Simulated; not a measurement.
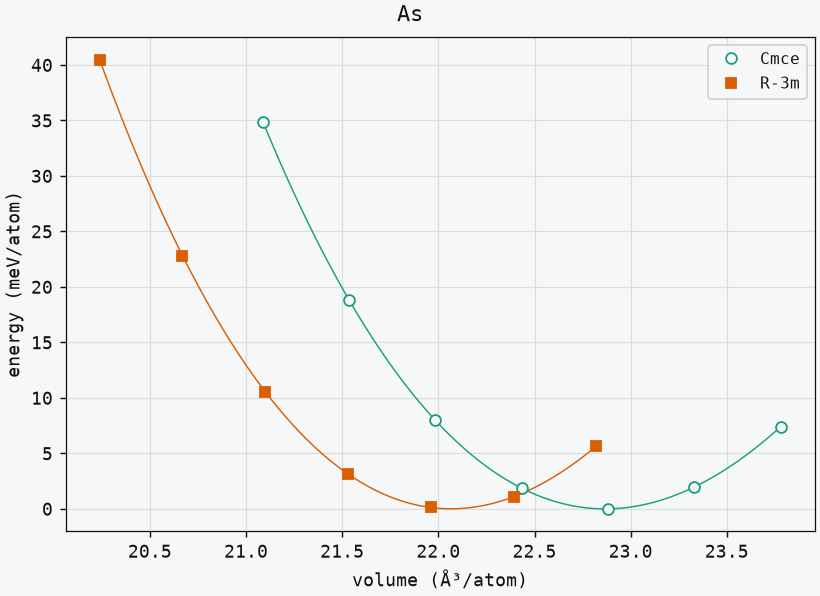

Plotted: energy against volume, with one curve for each structure, for As. Each energy curve has its own zero, so the curves don't rank the structures.

How it was computed, with an electronic-structure code: all-electron LAPW DFT, no spin polarisation; energies at scaled volumes of the given cell, shape and fractions fixed, counted from the fit's minimum, third-order Birch-Murnaghan fit. Level: r2SCAN.

```
       setting                                   value
   occupations                             Fermi–Dirac
smearing width                                 0.05 eV
    potentials  all electron LAPW, scalar relativistic
```

Settings that differ: Cmce: k mesh 8×8×6; R-3m: k mesh 9×9×9.

Give the values behind the plot as a table.

Cmce:
```csv
volume (Å³/atom),energy (meV/atom)
21.09,34.84
21.54,18.79
21.99,7.96
22.43,1.84
22.88,0.01
23.33,1.99
23.78,7.40
```

R-3m:
```csv
volume (Å³/atom),energy (meV/atom)
20.24,40.48
20.67,22.82
21.10,10.55
21.53,3.13
21.96,0.12
22.39,1.08
22.82,5.66
```

Caveats: the atomic fractions, and in a volume scan the shape, are frozen while scaling, which makes layered, chain and framework solids too stiff.

Of two timed runs behind this (r2SCAN equation of state; inputs of 2 to 4 atoms), the shorter needed 93 s of wall time and the longer 6.2 min, on 1 to 2 threads of Arm Neoverse V1 or Intel Xeon 6975P-C (Granite Rapids). The hosts were shared, so the times are rough. The program was a development build.
